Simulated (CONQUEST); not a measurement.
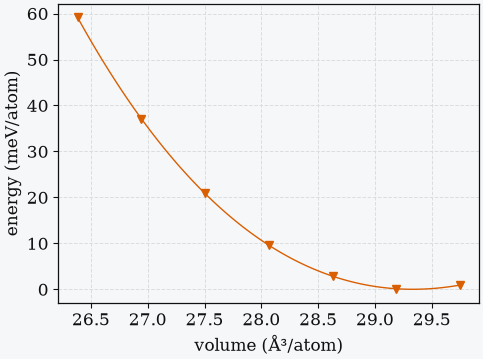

The plot gives the computed energy against volume.

Method: DFT in numerical atomic orbitals with pseudopotentials, no spin polarisation; energies at scaled volumes of the given cell, shape and fractions fixed, counted from the fit's minimum, third-order Birch-Murnaghan fit (CONQUEST 1.3). Level: PBEsol.

Q: For which of these solids was it computed?
A. HgSe, F-43m (No. 216)
B. Te₂Mo, P6_3/mmc (No. 194)
C. HfTe₂, P-3m1 (No. 164)

A: A, HgSe: energy from 0.12 meV/atom to 59.20 meV/atom, V0 29.33 Å³/atom, B0 51.3 GPa. The others give: HfTe₂, energy from 0.59 meV/atom to 48.20 meV/atom, V0 31.37 Å³/atom, B0 64.9 GPa; Te₂Mo, energy from 0.15 meV/atom to 51.91 meV/atom, V0 25.33 Å³/atom, B0 107 GPa.

For HfTe₂, limits of the calculation: the atomic fractions, and in a volume scan the shape, are frozen while scaling, which makes layered, chain and framework solids too stiff.

For HgSe, limits of the calculation: spin-orbit coupling left out, heavy elements.

For Te₂Mo, limits of the calculation: the atomic fractions, and in a volume scan the shape, are frozen while scaling, which makes layered, chain and framework solids too stiff.

Run times: 3 timed runs behind this (PBEsol equation of state) took 6.2 to 27 min of wall time each, on one thread of Intel Xeon 6975P-C (Granite Rapids) or Intel Xeon Platinum 8488C (Sapphire Rapids). The hosts were shared, so the times are rough.
